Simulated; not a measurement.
# Run report: Al₃₆As₃₅Se (charge +1), geometry relaxation (part 1 of 3)

System: Al₃₆As₃₅Se (defect cell, 72 atoms in the cell, total charge +1).
Method: DFT PBE, scalar-relativistic, plane waves, PAW, no spin polarisation.

The structure derives from a Materials Project entry. It belongs to a series of runs on one base structure; here: Se on a As site (b), charge +1, atoms relaxed at the host's cell.

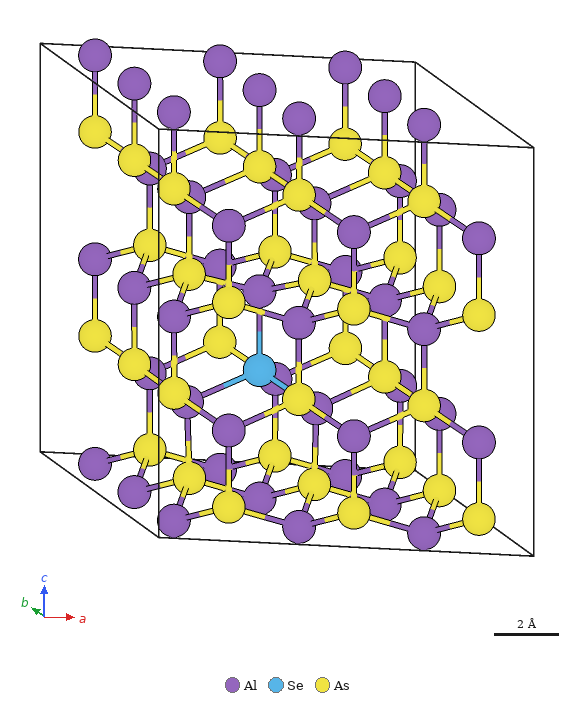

**Figure 1.** The structure as given in the input (ball-and-stick view of the cell of the calculation, seen slightly off an axis). An atom can appear more than once, as a periodic image. Near neighbours in the periodic cell (some may lie outside the picture): Al has 3 As at 2.45 to 2.48 Å and 1 Se at 2.56 to 2.57 Å; Al has 4 As at 2.47 to 2.50 Å; Se has 4 Al at 2.56 to 2.57 Å; As has 4 Al at 2.45 to 2.50 Å.

**Input file**
```yaml
crystal:
  lattice:
    - [6.0624807896, -10.5005247475, 0.0]
    - [-12.1249615792, 0.0, 0.0]
    - [0.0, 0.0, -13.2823430326]
  atoms:
    - { symbol: Al, position: [0.4444444444, 0.5555555556, 0.5068311392] }
    - { symbol: Al, position: [0.4444444444, 0.5555555556, 0.9992011329] }
    - { symbol: Al, position: [0.1108436942, 0.5561968338, 0.4995391515] }
    - { symbol: Al, position: [0.1107646228, 0.5554630345, 0.9997507048] }
    - { symbol: Al, position: [0.778686473, 0.5561968338, 0.4995391515] }
    - { symbol: Al, position: [0.778031745, 0.5554630345, 0.9997507048] }
    - { symbol: Al, position: [0.4438031662, 0.221313527, 0.4995391515] }
    - { symbol: Al, position: [0.4445369655, 0.221968255, 0.9997507048] }
    - { symbol: Al, position: [0.1108436942, 0.221313527, 0.4995391515] }
    - { symbol: Al, position: [0.1107646228, 0.221968255, 0.9997507048] }
    - { symbol: Al, position: [0.7777777778, 0.2222222222, 0.4990851606] }
    - { symbol: Al, position: [0.7777777778, 0.2222222222, 0.9994904138] }
    - { symbol: Al, position: [0.4438031662, 0.8891563058, 0.4995391515] }
    - { symbol: Al, position: [0.4445369655, 0.8892353772, 0.9997507048] }
    - { symbol: Al, position: [0.1111111111, 0.8888888889, 0.4997998339] }
    - { symbol: Al, position: [0.1111111111, 0.8888888889, 0.9988735246] }
    - { symbol: Al, position: [0.778686473, 0.8891563058, 0.4995391515] }
    - { symbol: Al, position: [0.778031745, 0.8892353772, 0.9997507048] }
    - { symbol: Al, position: [0.5592985375, 0.4407014625, 0.2490801717] }
    - { symbol: Al, position: [0.5556856887, 0.4443143113, 0.7502466536] }
    - { symbol: Al, position: [0.2147362583, 0.4407014625, 0.2490801717] }
    - { symbol: Al, position: [0.2219619559, 0.4443143113, 0.7502466536] }
    - { symbol: Al, position: [0.8889014625, 0.4444695917, 0.2500963137] }
    - { symbol: Al, position: [0.8888568877, 0.4443804422, 0.7498423379] }
    - { symbol: Al, position: [0.5555304083, 0.1110985375, 0.2500963137] }
    - { symbol: Al, position: [0.5556195578, 0.1111431123, 0.7498423379] }
    - { symbol: Al, position: [0.2219089098, 0.1104844863, 0.2488343983] }
    - { symbol: Al, position: [0.2222538691, 0.1111744048, 0.7501962733] }
    - { symbol: Al, position: [0.8889014625, 0.1110985375, 0.2500963137] }
    - { symbol: Al, position: [0.8888568877, 0.1111431123, 0.7498423379] }
    - { symbol: Al, position: [0.5592985375, 0.7852637417, 0.2490801717] }
    - { symbol: Al, position: [0.5556856887, 0.7780380441, 0.7502466536] }
    - { symbol: Al, position: [0.2219089098, 0.7780910902, 0.2488343983] }
    - { symbol: Al, position: [0.2222538691, 0.7777461309, 0.7501962733] }
    - { symbol: Al, position: [0.8895155137, 0.7780910902, 0.2488343983] }
    - { symbol: Al, position: [0.8888255952, 0.7777461309, 0.7501962733] }
    - { symbol: Se, position: [0.4444444444, 0.5555555556, 0.3133583646] }
    - { symbol: As, position: [0.4444444444, 0.5555555556, 0.8116780608] }
    - { symbol: As, position: [0.1112761943, 0.5565030232, 0.3122886126] }
    - { symbol: As, position: [0.1109944004, 0.5554514242, 0.8122594923] }
    - { symbol: As, position: [0.7785601623, 0.5565030232, 0.3122886126] }
    - { symbol: As, position: [0.7777903572, 0.5554514242, 0.8122594923] }
    - { symbol: As, position: [0.4434969768, 0.2214398377, 0.3122886126] }
    - { symbol: As, position: [0.4445485758, 0.2222096428, 0.8122594923] }
    - { symbol: As, position: [0.1112761943, 0.2214398377, 0.3122886126] }
    - { symbol: As, position: [0.1109944004, 0.2222096428, 0.8122594923] }
    - { symbol: As, position: [0.7777777778, 0.2222222222, 0.3120871867] }
    - { symbol: As, position: [0.7777777778, 0.2222222222, 0.8121075836] }
    - { symbol: As, position: [0.4434969768, 0.8887238057, 0.3122886126] }
    - { symbol: As, position: [0.4445485758, 0.8890055996, 0.8122594923] }
    - { symbol: As, position: [0.1111111111, 0.8888888889, 0.3122672794] }
    - { symbol: As, position: [0.1111111111, 0.8888888889, 0.8116789777] }
    - { symbol: As, position: [0.7785601623, 0.8887238057, 0.3122886126] }
    - { symbol: As, position: [0.7777903572, 0.8890055996, 0.8122594923] }
    - { symbol: As, position: [0.5554093413, 0.4445906587, 0.0621543194] }
    - { symbol: As, position: [0.5559963144, 0.4440036856, 0.5617740904] }
    - { symbol: As, position: [0.2225146507, 0.4445906587, 0.0621543194] }
    - { symbol: As, position: [0.2213407046, 0.4440036856, 0.5617740904] }
    - { symbol: As, position: [0.8888084405, 0.4442835476, 0.0625041384] }
    - { symbol: As, position: [0.8888643354, 0.4443953374, 0.5619260224] }
    - { symbol: As, position: [0.5557164524, 0.1111915595, 0.0625041384] }
    - { symbol: As, position: [0.5556046626, 0.1111356646, 0.5619260224] }
    - { symbol: As, position: [0.2221684177, 0.111003502, 0.0616962386] }
    - { symbol: As, position: [0.2221374549, 0.1109415764, 0.5624869008] }
    - { symbol: As, position: [0.8888084405, 0.1111915595, 0.0625041384] }
    - { symbol: As, position: [0.8888643354, 0.1111356646, 0.5619260224] }
    - { symbol: As, position: [0.5554093413, 0.7774853493, 0.0621543194] }
    - { symbol: As, position: [0.5559963144, 0.7786592954, 0.5617740904] }
    - { symbol: As, position: [0.2221684177, 0.7778315823, 0.0616962386] }
    - { symbol: As, position: [0.2221374549, 0.7778625451, 0.5624869008] }
    - { symbol: As, position: [0.888996498, 0.7778315823, 0.0616962386] }
    - { symbol: As, position: [0.8890584236, 0.7778625451, 0.5624869008] }
  host:
    lattice:
      - [4.0416538597, 0.0, 0.0]
      - [-2.0208269299, 3.5001749158, 0.0]
      - [0.0, 0.0, 6.6411715163]
    atoms:
      - { symbol: Al, position: [0.3333333333, 0.6666666667, 0.0006951204] }
      - { symbol: Al, position: [0.6666666667, 0.3333333333, 0.5006951204] }
      - { symbol: As, position: [0.3333333333, 0.6666666667, 0.3753048796] }
      - { symbol: As, position: [0.6666666667, 0.3333333333, 0.8753048796] }
total_charge: 1
basis:
  ecutwfc: 420
  xc_grid: 2
kpoints:
  mp_grid: { grid: [1, 1, 1], shift: [0.0, 0.0, 0.0] }
hamiltonian:
  xc: pbe
scf:
  occupations: { method: gaussian, width: 0.01 }
output:
  forces: true
  stress: false
  eigenvalues: true
  charged_corrections:
    defect_position: [0.44444444, 0.55555556, 0.31234756]
    epsilon: [[11.246, 0.0, 0.0], [0.0, 11.246, 0.0], [0.0, 0.0, 12.0316]]
relax:
  adjacent_minimum: "off"
  f_tol: 0.025
  max_steps: 45
```

Run as:
```bash
dft run input.yaml --threads 4 --pin off --max-ram 10240MiB --backend cpu --events-out ev --progress --plain --runs-dir out
```

**Log**
```
Engine: dft, aarch64-unknown-linux-gnu
Pseudopotentials: kind: paw
Pseudopotential: Al, paw, valence charge 3, recommended cutoff 420 eV (normal), Al.paw
Pseudopotential: Se, paw, valence charge 16, recommended cutoff 420 eV (normal), Se.paw
Pseudopotential: As, paw, valence charge 15, recommended cutoff 420 eV (normal), As.paw
Functional definition: PBE
  parameter kappa = 0.804
  parameter beta = 0.06672455060314922
  exchange = pbe_x(kappa = kappa, mu = beta*pi^2/3)
  correlation = pbe_c(beta = beta)
Crystal: 72 atoms, lattice volume = 1691.087 Å³
Basis set: ecut = 420 eV, 33087 PW (Γ), exchange–correlation on 180×180×180 points (8 copies of the dense FFT grid, shifted against one another)
Bands: 396, of which v1, the nominal top of the filled ones, is band 324 counted from 1 (323 counted from 0)
Symmetry: 6 space group operations
Space group: P3m1 (ITA 156), of the structure as read, at distance tolerance 1.2e-4 Å
k-points: 1
Non-local potential: Al, projectors of the file, l = 0: 2, l = 1: 2, l = 2: 1
Non-local potential: Se, projectors of the file, l = 0: 2, l = 1: 2, l = 2: 3, l = 3: 1
Non-local potential: As, projectors of the file, l = 0: 2, l = 1: 2, l = 2: 3, l = 3: 1
PAW form: soft (Blöchl's): semilocal exchange-correlation on the pseudo side does not see the compensation charge
PAW one-centre angular grid: Al, 110 points (default); XC on 64 Gauss nodes
PAW one-centre angular grid: Se, 590 points (default); XC on 64 Gauss nodes
PAW one-centre angular grid: As, 590 points (default); XC on 64 Gauss nodes
Initial density: superposition of atomic densities (neutral atoms scaled as one to the charged cell's electrons: chi_scale 0, normalization atom), corrected by the library's trained network
Initial wavefunctions: pseudopotential atomic-orbital guess
Functional: x = pbe(κ = 0.804, μ = 0.2195149727645171), c = pbe(β = 0.06672455060314922)
SCF iter   1: F=—  HF=-194818.502578 eV  |F-HF|=—  |Δ(HF+E_count)|=         —  Δρ=4.26e-3  dr2=4.95e-1  ethr=1.77e-3  ⟨swp⟩=6.0  Hψ=1511  notcnv=0  defer=25
preconditioner: auto → Resta (q_TF=auto, 2.325 Å⁻¹)  ε∞=4.6  [insulator: Δε(μ)=1.565 eV  Ē_g=8.080 eV  σ=0.010 eV  W_gap=1.00  n_scr=362 (ndim 8)  ℏωp=15.3 eV  f_vac=0.021  D(μ)=0.00/eV (n_scr^D=0)  ε∞_Penn≈4.6]
SCF iter   2: F=—  HF=-194818.360894 eV  |F-HF|=—  |Δ(HF+E_count)|=   1.42e-1  Δρ=2.10e-3  dr2=1.00e-1  ethr=7.64e-5  ⟨swp⟩=3.0  Hψ=784  notcnv=0  defer=64
SCF iter   3: F=—  HF=-194818.331487 eV  |F-HF|=—  |Δ(HF+E_count)|=   2.94e-2  Δρ=8.10e-4  dr2=1.35e-2  ethr=1.54e-5  ⟨swp⟩=3.0  Hψ=616  notcnv=0  defer=64
SCF iter   4: F=—  HF=-194818.329529 eV  |F-HF|=—  |Δ(HF+E_count)|=   1.96e-3  Δρ=2.62e-4  dr2=1.59e-3  ethr=2.08e-6  ⟨swp⟩=2.0  Hψ=659  notcnv=0  defer=64
SCF iter   5: F=—  HF=-194818.330755 eV  |F-HF|=—  |Δ(HF+E_count)|=   1.23e-3  Δρ=6.82e-5  dr2=1.34e-4  ethr=2.45e-7  ⟨swp⟩=2.0  Hψ=728  notcnv=0  defer=64
SCF iter   6: F=—  HF=-194818.330891 eV  |F-HF|=—  |Δ(HF+E_count)|=   1.35e-4  Δρ=2.37e-5  dr2=1.93e-5  ethr=2.07e-8  ⟨swp⟩=2.0  Hψ=656  notcnv=0  defer=64
SCF iter   7: F=-194818.330907 eV  HF=-194818.330909 eV  |F-HF|=2.07e-6  |Δ(HF+E_count)|=   1.89e-5  Δρ=7.71e-6  dr2=1.83e-6  ethr=2.41e-9  ⟨swp⟩=11.0  Hψ=2216  notcnv=0
SCF 1 converged in 7 iterations: F = -194818.330907 eV  dr2 = 1.83e-6
  greatest PAW one-centre occupation: 1.000 electrons in one spin orbital (limit 2), on the Se atom at site 36 (counted from 0), in its partial waves of l = 2
relax step   1: F+E_penalty+E_count = -194818.33090731 eV  Δ(F+E_penalty+E_count) = +0.000e0 eV  max|allowed force component| = 2.448e-1 eV/Å  Δτ_max = 0.0000 Å  (7 SCF iters, dr2 threshold 1.56e-5 eV, accepted)
Initial density: handed on by an earlier stage of this run
Initial wavefunctions: those handed on with the density
iter 1 solved again at ethr=2.61e-6 eV; its pass at ethr=3.10e-3 eV (dr2=1.69e-2 eV) is discarded
SCF iter   1: F=—  HF=-194818.356916 eV  |F-HF|=—  |Δ(HF+E_count)|=         —  Δρ=8.04e-4  dr2=1.73e-2  ethr=2.61e-6  ⟨swp⟩=2.0  Hψ=1078  notcnv=0  defer=63
preconditioner: auto → Resta (q_TF=auto, 2.325 Å⁻¹)  ε∞=4.6  [insulator: Δε(μ)=1.534 eV  Ē_g=8.050 eV  σ=0.010 eV  W_gap=1.00  n_scr=362 (ndim 8)  ℏωp=15.3 eV  f_vac=0.027  D(μ)=0.00/eV (n_scr^D=0)  ε∞_Penn≈4.6]
SCF iter   2: F=—  HF=-194818.354605 eV  |F-HF|=—  |Δ(HF+E_count)|=   2.31e-3  Δρ=4.91e-4  dr2=6.44e-3  ethr=2.61e-6  ⟨swp⟩=3.0  Hψ=452  notcnv=0  defer=63
SCF iter   3: F=—  HF=-194818.353401 eV  |F-HF|=—  |Δ(HF+E_count)|=   1.20e-3  Δρ=7.35e-5  dr2=2.07e-4  ethr=9.94e-7  ⟨swp⟩=3.0  Hψ=672  notcnv=0  defer=63
SCF iter   4: F=—  HF=-194818.353989 eV  |F-HF|=—  |Δ(HF+E_count)|=   5.88e-4  Δρ=3.31e-5  dr2=2.76e-5  ethr=3.20e-8  ⟨swp⟩=2.0  Hψ=720  notcnv=0  defer=63
SCF iter   5: F=—  HF=-194818.353994 eV  |F-HF|=—  |Δ(HF+E_count)|=   5.31e-6  Δρ=1.38e-5  dr2=4.54e-6  ethr=5.78e-10  ⟨swp⟩=11.0  Hψ=2026  notcnv=0
SCF iter   6: F=-194818.353999 eV  HF=-194818.353999 eV  |F-HF|=2.25e-7  |Δ(HF+E_count)|=   4.72e-6  Δρ=3.64e-6  dr2=4.88e-7  ethr=5.78e-10  ⟨swp⟩=5.0  Hψ=1257  notcnv=0
SCF 2 converged in 6 iterations: F = -194818.353999 eV  dr2 = 4.88e-7
relax step   2: F+E_penalty+E_count = -194818.35399926 eV  Δ(F+E_penalty+E_count) = -2.309e-2 eV  max|allowed force component| = 5.799e-2 eV/Å  Δτ_max = 0.0370 Å  (6 SCF iters, dr2 threshold 3.75e-6 eV, accepted)
SCF iter   1: F=—  HF=-194818.356679 eV  |F-HF|=—  |Δ(HF+E_count)|=         —  Δρ=2.98e-4  dr2=1.55e-3  ethr=2.75e-6  ⟨swp⟩=3.0  Hψ=626  notcnv=0  defer=63
preconditioner: auto → Resta (q_TF=auto, 2.325 Å⁻¹)  ε∞=4.6  [insulator: Δε(μ)=1.548 eV  Ē_g=8.048 eV  σ=0.010 eV  W_gap=1.00  n_scr=362 (ndim 8)  ℏωp=15.3 eV  f_vac=0.028  D(μ)=0.00/eV (n_scr^D=0)  ε∞_Penn≈4.6]
SCF iter   2: F=—  HF=-194818.356502 eV  |F-HF|=—  |Δ(HF+E_count)|=   1.77e-4  Δρ=1.70e-4  dr2=5.59e-4  ethr=2.38e-7  ⟨swp⟩=1.0  Hψ=456  notcnv=0  defer=63
SCF iter   3: F=—  HF=-194818.356413 eV  |F-HF|=—  |Δ(HF+E_count)|=   8.94e-5  Δρ=2.48e-5  dr2=1.94e-5  ethr=8.62e-8  ⟨swp⟩=2.0  Hψ=657  notcnv=0  defer=63
SCF iter   4: F=—  HF=-194818.357046 eV  |F-HF|=—  |Δ(HF+E_count)|=   6.34e-4  Δρ=1.06e-5  dr2=2.57e-6  ethr=2.99e-9  ⟨swp⟩=2.0  Hψ=657  notcnv=0  defer=63
SCF iter   5: F=—  HF=-194818.357047 eV  |F-HF|=—  |Δ(HF+E_count)|=   5.05e-7  Δρ=3.96e-6  dr2=3.98e-7  ethr=3.97e-10  ⟨swp⟩=2.0  Hψ=657  notcnv=0  defer=63
SCF iter   6: F=-194818.357047 eV  HF=-194818.357047 eV  |F-HF|=3.93e-8  |Δ(HF+E_count)|=   2.73e-7  Δρ=1.28e-6  dr2=4.49e-8  ethr=1.54e-11  ⟨swp⟩=10.0  Hψ=1890  notcnv=0
SCF 3 converged in 6 iterations: F = -194818.357047 eV  dr2 = 4.49e-8
relax step   3: F+E_penalty+E_count = -194818.35704709 eV  Δ(F+E_penalty+E_count) = -3.048e-3 eV  max|allowed force component| = 8.995e-3 eV/Å  Δτ_max = 0.0088 Å  (6 SCF iters, accepted)
```

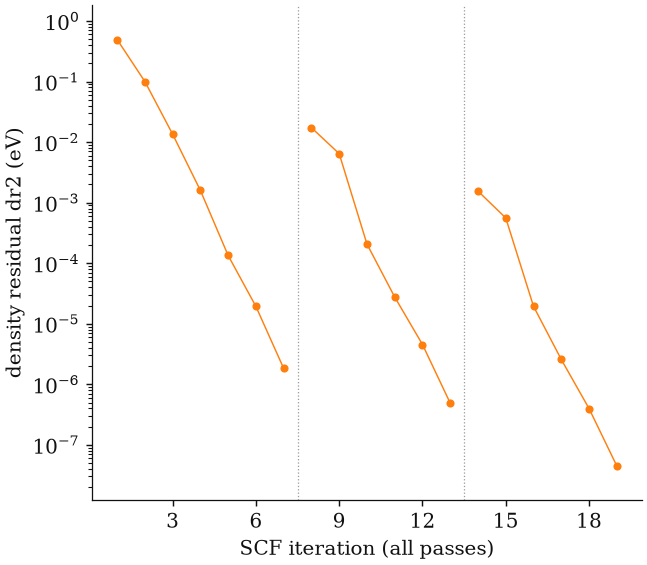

**Figure 2.** Convergence of the self-consistent field: density residual dr2 against the SCF iteration. The dotted lines part the SCF passes of the relaxation: geometry steps, rejected trials and re-solves on a re-selected basis. The passes take 7, 6 and 6 iterations.

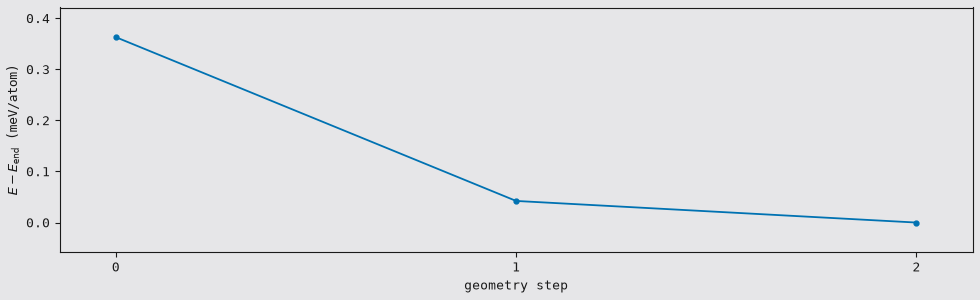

**Figure 3.** Progress of the relaxation, step by step (the first geometry is step 0 here and step 1 in the log).

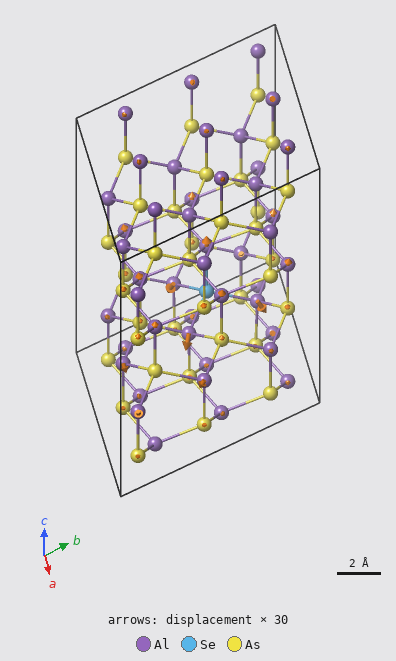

**Figure 4.** The starting structure with the displacements as orange arrows, magnified 30 times (ball-and-stick view of the cell of the calculation, seen at an oblique angle). The largest moves, 0.028 Å, are those of Al19, Al21 and Al31. By element the largest moves are Al 0.028 Å, As 0.009 Å, Se 0.002 Å. The cell stays as it was. Distances before and after: Al19–Se37 2.559 → 2.581 Å, Al1–Se37 2.570 → 2.587 Å, Al27–As43 2.475 → 2.480 Å, Al24–As60 2.496 → 2.491 Å. Over 2 geometry steps the energy falls by 0.4 meV per atom. The largest force component goes from 0.24 to 0.009 eV/Å. (Atoms are counted from 1 in the order of the input.)

Cost: a run of the PBE relaxation behind this (72 atoms in its input) took 73 s of wall time on 4 threads of Arm Neoverse V1, with a peak memory of 2.2 GiB. The machine was shared with other jobs. The program was a development build.
